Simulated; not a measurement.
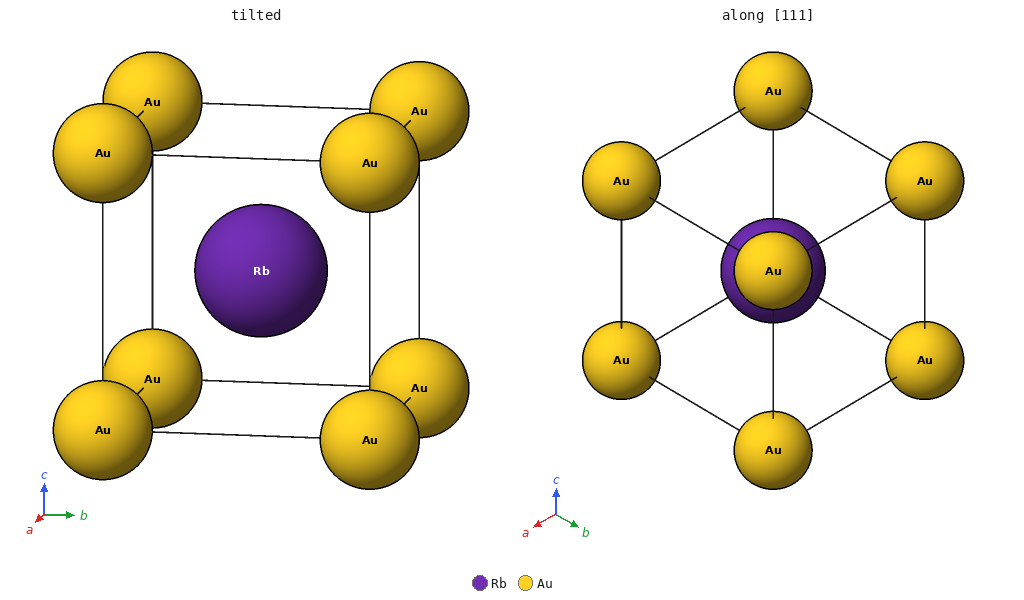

Crystal structure, spheres-only style, seen slightly off an axis and along [111]. The edges of the conventional unit cell are marked.

What can be read from this drawing?

- This is RbAu.
- The atoms follow space group P4/mmm (No. 123); the Bravais lattice is primitive tetragonal.
- The cell has 2 atoms, namely 1 Rb, 1 Au.

The initial geometry was a measured structure from the Crystallography Open Database. The cell was then strained or its atoms displaced on purpose. It was run through an electronic-structure code as a DFT input.

Run time: the PBE single point behind this (2 atoms in its input) took 5.5 s (wall time) on one thread (processor not recorded). The program was a development build.
